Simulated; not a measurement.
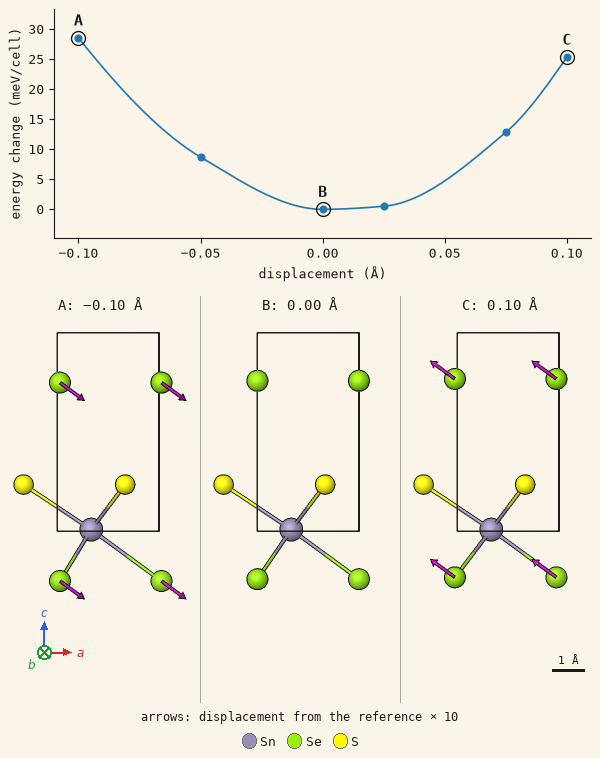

Crystalline SnSeS (P3m1): the whole Se sublattice is shifted rigidly, towards the nearest copy of atom 1 (Sn) at 2.691 Å, all else fixed. The lettered frames are marked on the plot. A ball-and-stick model of the cell of the calculation, repeated 1 × 2 × 1 with one cell outlined, seen along the b axis. Purple arrows: displacements from the reference.

Computed with DFT LDA, scalar-relativistic, plane waves, PAW. (plane-wave cutoff 420 eV; k-point mesh 9 × 9 × 4; occupations gaussian; smearing width 0.05 eV; no spin polarisation). Energies (free energies at the smearing named) are counted from the cell as listed in its source, which wasn't relaxed.

> Describe the profile.

Of the computed points the lowest is at the displacement 0.00 Å, 0.0 meV/cell. The end points stand at 28.5 meV/cell (−0.10 Å) and 25.3 meV/cell (0.10 Å). A fit over the points gives a curvature at zero of about 5.4 eV/Å² per cell. The well is nearly symmetric. The distortion takes the space group from P3m1 to Cm.

Cost: 6 of the runs behind this (LDA single point; inputs of 3 atoms) took 6.7 to 15 s of wall time each (median 14 s), on one thread (processor not recorded). The program was a development build.
